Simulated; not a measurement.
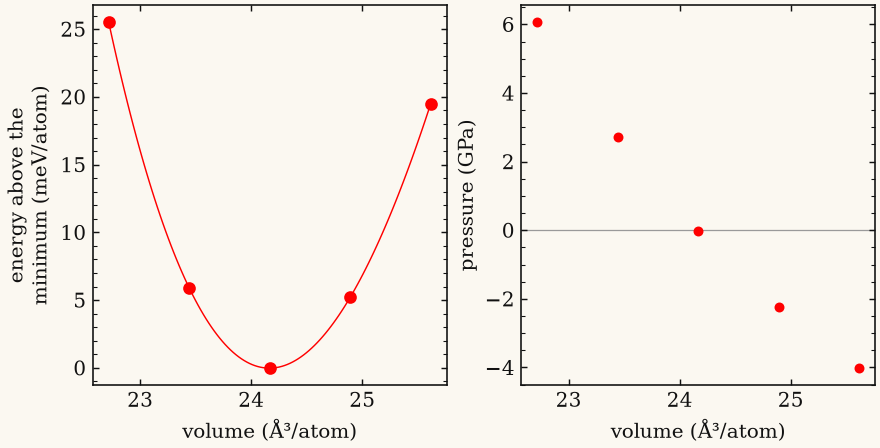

Method: third-order Birch-Murnaghan fit to density functional energies at scaled volumes of the given relaxed cell, shape and atoms relaxed at each volume (as far as symmetry leaves them free); energies count from the fitted minimum; plane waves with PAW datasets, Γ-centred k mesh. Level: PBEsol, no spin polarisation.

```json
{"setting": "wave cutoff", "value": "420 eV"}
{"setting": "k mesh", "value": "8×8×8"}
{"setting": "occupations", "value": "Gaussian"}
{"setting": "smearing width", "value": "0.1 eV"}
```

Cell as given: a = 5.394 Å, b = 5.394 Å, c = 5.394 Å, α = 109.47°, β = 109.47°, γ = 109.47°; 5 atoms.

Figure. Energy above the minimum and pressure against volume for Hg₄Pt, space group Im-3m (No. 229).

A third-order Birch–Murnaghan fit gives V0 = 24.16 Å³/atom, B0 = 81.9 GPa and B′ = 5.9. The energy above the minimum is 25.5 meV/atom at volume 22.717 Å³/atom and 19.5 meV/atom at 25.617 Å³/atom; the lowest computed point is at volume 24.167 Å³/atom (0.0 meV/atom), and no other minimum shows. The pressure falls from 6.06 GPa at volume 22.717 Å³/atom to −4.02 GPa at 25.617 Å³/atom, and changes sign near 24.16 Å³/atom. The solid is metallic at every point.

Wall-clock times with 5 atoms in the input, where recorded: PBEsol single point (4 runs), 8.4 to 15 s each; PBEsol cell relaxation, 49 s. They ran on one thread of Arm Neoverse V2. Each time covers all that its run computed. The hosts were shared, and the program was a development build.
